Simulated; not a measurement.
## Energy of SnO2 along a shift of atoms along one path

System: SnO2 (6 atoms in the cell).
Method: DFT LDA, scalar-relativistic, plane waves, PAW, no spin polarisation.

The 6 runs differ only in the geometry, by a shift of atoms along one path in a fixed cell. The shift s is measured from run 4: O4 moves along the Cartesian direction (0.00, 1.00, 0.00), and Sn1, Sn2, O3, O5 and O6 with it in fixed proportion. The structure derives from a Materials Project entry.

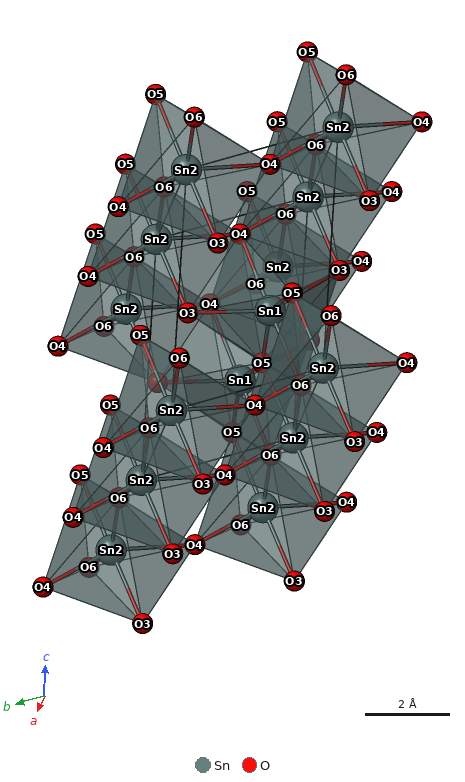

Figure 1. The structure of run 4 (polyhedral view of the reduced cell, repeated 2 × 1 × 1, seen at an oblique angle; polyhedra are completed across the faces of the cell; atoms are numbered from 1 in the order of the input). An atom can appear more than once, as a periodic image.

## Input of run 4
```yaml
crystal:
  lattice:
    - [-1.9861130365, 1.9861130365, 5.0901677903]
    - [1.9861130365, -1.9861130365, 5.0901677903]
    - [1.9861130365, 1.9861130365, -5.0901677903]
  atoms:
    - { symbol: Sn, position: [0.7474047832, 0.2499484573, 0.4973532405] }
    - { symbol: Sn, position: [-0.0025952168, -5.15427e-05, -0.0026467595] }
    - { symbol: O, position: [0.8158786825, 0.797005031, 0.0188885467] }
    - { symbol: O, position: [0.9718835157, 0.4530098642, 0.5188885467] }
    - { symbol: O, position: [0.2033774076, 0.2033774076, 0.0007499821] }
    - { symbol: O, position: [0.5473725744, 0.0473725744, 0.5007499821] }
basis:
  ecutwfc: 420
kpoints:
  mp_grid: { grid: [10, 10, 10] }
hamiltonian:
  xc: lda
scf:
  occupations: { method: gaussian, width: 0.05 }
output:
  forces: true
  stress: true
  eigenvalues: true
```

Command:
```bash
dft run input.yaml --threads 2 --pin off --max-ram 5120MiB --backend cpu --events-out ev --progress --plain --runs-dir out
```

Run 2 differs from it as follows:
```diff
-    - { symbol: Sn, position: [0.7474047832, 0.2499484573, 0.4973532405] }
-    - { symbol: Sn, position: [-0.0025952168, -5.15427e-05, -0.0026467595] }
-    - { symbol: O, position: [0.8158786825, 0.797005031, 0.0188885467] }
-    - { symbol: O, position: [0.9718835157, 0.4530098642, 0.5188885467] }
-    - { symbol: O, position: [0.2033774076, 0.2033774076, 0.0007499821] }
-    - { symbol: O, position: [0.5473725744, 0.0473725744, 0.5007499821] }
+    - { symbol: Sn, position: [0.7534602891, 0.2500687236, 0.5035290127] }
+    - { symbol: Sn, position: [0.0034602891, 6.87236e-05, 0.0035290127] }
+    - { symbol: O, position: [0.7718227846, 0.7969876533, -0.0251847289] }
+    - { symbol: O, position: [0.9278276178, 0.4529924865, 0.4748152711] }
+    - { symbol: O, position: [0.2025024286, 0.2025024286, -0.0009999761] }
+    - { symbol: O, position: [0.5464975954, 0.0464975954, 0.4990000239] }
```

## Results, with one run withheld

| run | shift s of O4 (Å) | free energy per atom, from the lowest run given (meV) | pressure (GPa) | gap on the mesh (eV) | force along the path (eV/Å) |
| --- | --- | --- | --- | --- | --- |
| 1 | −0.2750 | 27.51 | −0.57 | 1.67 | 1.714 |
| 2 | −0.1750 | ? | ? | ? | ? |
| 3 | −0.0500 | 0.00 | −0.02 | 1.73 | −0.205 |
| 4 | 0.0000 | 3.42 | −0.10 | 1.73 | −0.618 |
| 5 | 0.0500 | 10.33 | −0.24 | 1.71 | −1.042 |
| 6 | 0.0750 | 15.13 | −0.33 | 1.70 | −1.261 |

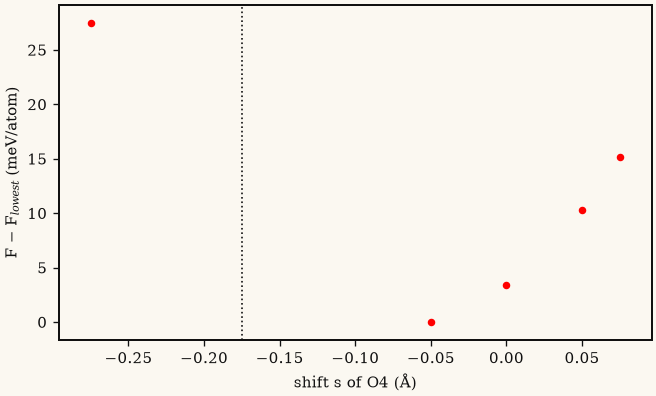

Figure 2. Free energy per atom of the runs given; the dotted line marks run 2.

Fit the runs given and predict run 2.

A cubic polynomial in the coordinate, fitted to the 5 runs given, misses them by at most 0.01 meV per atom. With x = s + 0.0400, it reads F = 0.40462 + 47.208 x + 699.04 x² + 31.221 x³ (meV per atom). At run 2 it gives 6.69 meV per atom, and the run itself gives 6.44. The slope of the fit gives a force −dF/ds of 0.839 eV/Å along the path (summed over the atoms that move), and the printed forces give 0.829 eV/Å. The fit has its minimum at s = −0.0738 Å. The gap on the mesh lies between 1.67 eV (run 1) and 1.73 eV (run 3); run 2 has 1.72 eV. These are gaps of this functional on this mesh, which can miss the band edges; they aren't the measured gap.

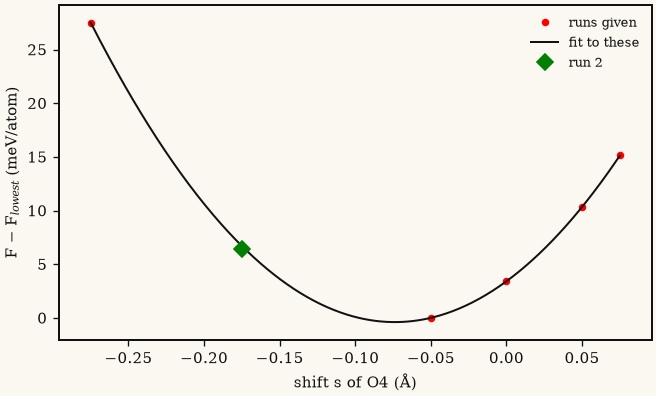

Figure 3. The fit and the withheld run.

## Output, shortened to warnings, some set-up lines, iterations and results (run 2)
```
Basis set: ecut = 420 eV, 1589 PW (Γ), FFT grids on a1+a3, a2+a3, a3
Symmetry: 2 space group operations
k-points: 282 of 1000 (time reversal used)
Initial density: superposition of atomic densities (neutral atoms: chi_scale 0, normalization atom), corrected by the library's trained network
[...]
SCF iter   1: F=—  HF=-13979.832662 eV  |F-HF|=—  |Δ(HF+E_count)|=         —  Δρ=1.62e-2  dr2=1.78e-1  ethr=1.77e-3  ⟨swp⟩=6.2  Hψ=40438  notcnv=0  defer=28
SCF iter   2: F=—  HF=-13979.781869 eV  |F-HF|=—  |Δ(HF+E_count)|=   5.08e-2  Δρ=4.33e-3  dr2=5.88e-3  ethr=3.43e-4  ⟨swp⟩=2.2  Hψ=15280  notcnv=0  defer=529
SCF iter   3: F=—  HF=-13979.779775 eV  |F-HF|=—  |Δ(HF+E_count)|=   2.09e-3  Δρ=1.87e-3  dr2=1.65e-3  ethr=1.13e-5  ⟨swp⟩=2.8  Hψ=16283  notcnv=0  defer=247
SCF iter   4: F=—  HF=-13979.779269 eV  |F-HF|=—  |Δ(HF+E_count)|=   5.05e-4  Δρ=3.17e-4  dr2=8.40e-5  ethr=3.17e-6  ⟨swp⟩=2.0  Hψ=15773  notcnv=0  defer=247
SCF iter   5: F=—  HF=-13979.779270 eV  |F-HF|=—  |Δ(HF+E_count)|=   9.01e-7  Δρ=8.88e-5  dr2=6.81e-6  ethr=1.62e-7  ⟨swp⟩=2.6  Hψ=11698  notcnv=0  defer=247
SCF iter   6: F=—  HF=-13979.779273 eV  |F-HF|=—  |Δ(HF+E_count)|=   3.02e-6  Δρ=1.02e-4  dr2=7.04e-6  ethr=1.31e-8  ⟨swp⟩=2.1  Hψ=12829  notcnv=0  defer=247
SCF iter   7: F=—  HF=-13979.779272 eV  |F-HF|=—  |Δ(HF+E_count)|=   1.44e-6  Δρ=1.36e-5  dr2=1.12e-7  ethr=1.31e-8  ⟨swp⟩=2.0  Hψ=11513  notcnv=0  defer=247
SCF iter   8: F=-13979.779272 eV  HF=-13979.779272 eV  |F-HF|=1.06e-9  |Δ(HF+E_count)|=   8.08e-9  Δρ=1.78e-6  dr2=2.21e-9  ethr=1.92e-10  ⟨swp⟩=9.4  Hψ=37083  notcnv=0
SCF 1 converged in 8 iterations: F = -13979.779272 eV  dr2 = 2.21e-9
SCF converged after 8 iterations
Free energy (F): -13979.779272 eV
Harris-Foulkes:  -13979.779272 eV  (|F-HF|=1.06e-9)
Internal energy: -13979.779272 eV  (E = F + TS)
E sigma→0 (E₀):  -13979.779272 eV
Fermi energy:    7.754920 eV
--- Per-component energies (eV) ---
  E_band       = -223.193375
  E_kinetic    = 1080.763351
  E_local      = -3532.951265  (includes V_loc(G=0)·N_el)
  E_nonlocal   = 151.002547
  E_hartree    = 1768.084210
  E_xc         = -1041.505242
  E_vxc        = -563.759541  (∫ρ·V_xc dr)
  E_paw        = -8602.462006  (= ΣΔE_a)
  E_vpaw       = -894.426426  (= ΣTr[D̂ρ^β])
  E_aug_tail   = 0.010023  (compensation charges beyond the density's cutoff)
  E_ewald      = -3803.958373
  E_core_change = 1.237482  (= ΣΔE_core)
  E_smearing   = -0.000000  (= −TS)
  E_closure    = 0.000000  (closes the sum)
  Σ components = -13979.779272   (vs F -13979.779272, Δ=0.00e0)
--- Forces (eV/Å), atoms counted from 1 ---
  atom   1  Sn    -0.00711112    -0.36995077     0.03751498
  atom   2  Sn    -0.00711112    -0.36995077    -0.03751498
  atom   3  O     -0.00000950     0.36310846     0.00247418
  atom   4  O     -0.00000950     0.36310846    -0.00247418
  atom   5  O      0.00711815     0.00684838    -0.01083322
  atom   6  O      0.00711815     0.00684838     0.01083322
  max |Σ_I F_I| component: 1.22e-5 eV/Å
--- Stress (GPa, compression-positive) ---
       -0.322954      -0.005456       0.000000
       -0.005456      -0.037195       0.000000
        0.000000       0.000000      -0.115200
  P = ⅓ Tr σ = -0.1584 GPa (-1.584 kbar)
```

Cost: 6 timed runs behind this (LDA single point; inputs of 6 atoms) took 26 to 31 s of wall time each (median 29 s), on 2 threads of Intel Xeon Platinum 8375C (Ice Lake). The hosts were shared, so the times are rough. The program was a development build.
